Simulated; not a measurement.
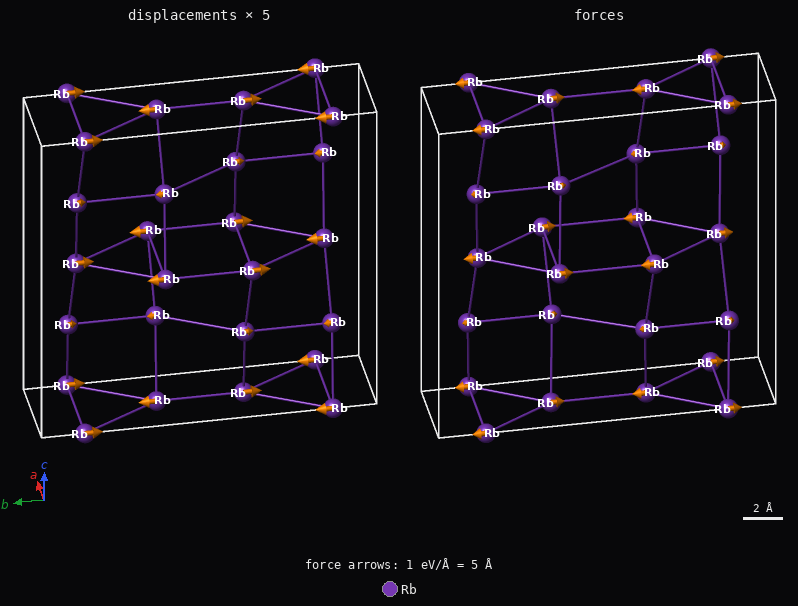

Left: solid Rb (set up in Fddd) in its unrelaxed database cell, with orange arrows for the displacements applied to it (without the part that the change of the cell carries along). Right: the displaced structure with the computed forces. Besides, the cell is strained by +4.2 % along c, +0.6 % along b, −3.6 % along a (volume +1.0 %). Style: ball-and-stick. Shown: the conventional cell (4 times the calculation's cell), from a free direction. Lengths and directions refer to the drawn axes.

Method: DFT PBE, scalar-relativistic, plane waves, PAW. Set-up: plane-wave cutoff 420 eV; k-point mesh 10 × 10 × 10; occupations gaussian; smearing width 0.1 eV; no spin polarisation.

**Where do the forces point?**

Atoms are displaced by up to 0.19 Å (root mean square over those that move 0.15 Å) relative to the cell. No relaxation follows. It costs 10.9 meV per atom. The pressure goes from 0.0 to 0.0 GPa. The principal stresses (compression positive) are −0.2 GPa along c and 0.1 GPa across it. The largest forces, 0.15 eV/Å, act on 2 Rb atoms of the calculation's cell. The forces point straight back along the displacements (cosine −1.00). Both are metals. Among the bonded contacts that change: Rb–Rb 4.602 → 4.447 to 5.015 Å, Rb–Rb 4.905 → 4.550 to 5.045 Å. The space group (tolerance 0.01 Å) goes from Fddd (No. 70) to F222 (No. 22).

Timing: of two timed runs behind this (PBE single point; inputs of 4 atoms), the shorter took 46 s of wall time and the longer 55 s, on one thread (processor not recorded). The program was a development build.
